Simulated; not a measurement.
In₆GaP₈: nudged elastic band (part 3 of 3)

Continued. System: In₆GaP₈ (defect cell, 15 atoms in the cell). Method: DFT PBE, scalar-relativistic, plane waves, PAW, no spin polarisation; cutoff 420 eV, 3×3×3 k-mesh, Gaussian smearing of 0.02 eV. The structure derives from a Materials Project entry. It belongs to a series of runs on one base structure; here: climbing-image band for the jump of Ga by 4.21 A.

Geometry of the input (Å; fractional positions):
```
0.0000  5.9598  -5.9598
-5.9598  0.0000  -5.9598
-5.9598  5.9598  0.0000
Ga 0.5395  -0.0395  0.4605
In 0.4708  0.5109  0.4968
In 0.0215  0.5109  0.4968
In 0.4708  -0.0032  0.0109
In 0.0215  0.9968  0.0109
In 0.5065  0.4935  -0.0065
In 0.0074  0.4926  -0.0074
P  0.6402  0.1092  0.1104
P  0.1019  0.1136  0.1826
P  0.6278  0.6201  0.1201
P  0.1320  0.6201  0.1201
P  0.4932  0.1411  0.6411
P  0.2247  0.1411  0.6411
P  0.6402  0.6104  0.6092
P  0.1019  0.6826  0.6136
```

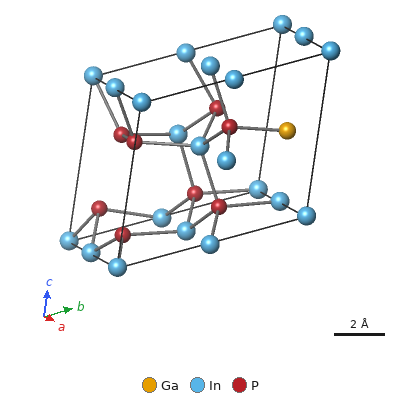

Figure 1. The starting structure (ball-and-stick view of the cell of the calculation, seen at an oblique angle). An atom can appear more than once, as a periodic image.

## The last band as extended XYZ, continued
```
15
Lattice="0.0000 5.9598 -5.9598 -5.9598 0.0000 -5.9598 -5.9598 5.9598 0.0000" Properties=species:S:1:pos:R:3:forces:R:3 image=4 energy=-43416.60534
Ga   -2.5074    2.9799    0.0000   -0.0013   0.0000   0.0000
In   -6.0047    6.0682   -6.1524    0.0015   0.0013   0.0011
In   -6.0047    2.7872   -2.8715    0.0015   0.0011   0.0013
In   -0.0449    3.1725   -3.0883    0.0015  -0.0011  -0.0013
In   -6.0047   -0.1084   -5.7671    0.0015  -0.0013  -0.0011
In   -2.8973    2.9799   -5.9598    0.0024   0.0000   0.0000
In   -2.9014    0.0000   -2.9799   -0.0059   0.0000   0.0000
P    -1.7663    4.6717   -4.2680   -0.0040   0.0023   0.0023
P    -1.3076    1.4934   -1.4865    0.0009   0.0003   0.0003
P    -4.4125    4.4833   -7.4632    0.0033   0.0003  -0.0003
P    -4.4125    1.4765   -4.4564    0.0033  -0.0003   0.0003
P    -4.6602    8.1401   -5.1602   -0.0008  -0.0056   0.0056
P    -4.6602    3.7795   -0.7996   -0.0008   0.0056  -0.0056
P    -7.7261    7.2479   -7.6516   -0.0040  -0.0023  -0.0023
P    -7.2674    4.4664   -4.4733    0.0009  -0.0003  -0.0003
```

A run of the PBE path search behind this (15 atoms in its input) took 11 min on 4 threads of Intel Xeon 6975P-C (Granite Rapids), with a peak memory of 2.5 GiB. The command was `dft run input.yaml --threads 4 --pin off --max-ram 10240MiB --backend cpu --events-out ev --progress --plain --runs-dir out`. The host was shared with other jobs. The program was a development build.
